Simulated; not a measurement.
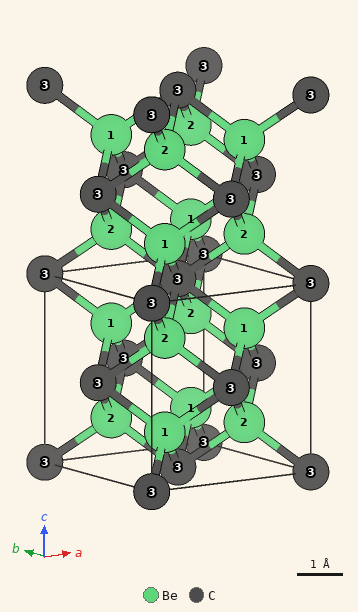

The starting point is a symmetric starting cell of Be2C. A ball-and-stick model of the conventional cell (4 times the calculation's cell), repeated 1 × 1 × 2 with one cell outlined, seen from a free direction. Lengths and directions refer to the drawn axes.

All numbers below come from DFT PBE, scalar-relativistic, plane waves, PAW. Settings: plane-wave cutoff 420 eV; k-point mesh 12 × 12 × 12; occupations gaussian; smearing width 0.02 eV; no spin polarisation.

Now this is done to it. All lengths are scaled by +4.5 % (volume +14.1 %), the atoms keeping their fractional coordinates. No relaxation follows. The starting cell wasn't computed here and needn't be at equilibrium, so the pressure needn't be due to the change alone.

What is the effect?

Answer. Near-neighbour distances before and after: Be–C 1.875 → 1.959 Å. The space group stays Fm-3m (No. 225). The pressure is −21.2 GPa (not all of it need come from the change, since the unchanged cell can be under pressure at this level too). All forces vanish by symmetry.

Drawn alike, the variant:

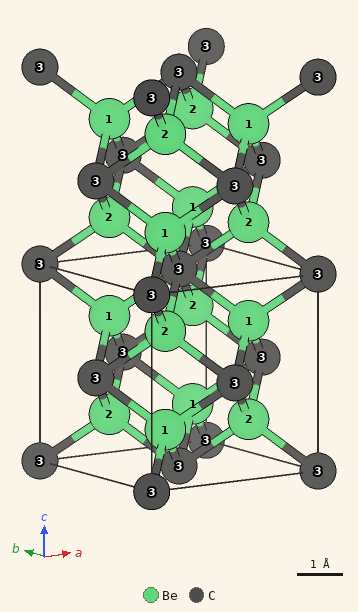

Time and hardware: the PBE single point behind this (3 atoms in its input) needed 0.69 s of wall time on one thread (processor not recorded). The program was a development build.
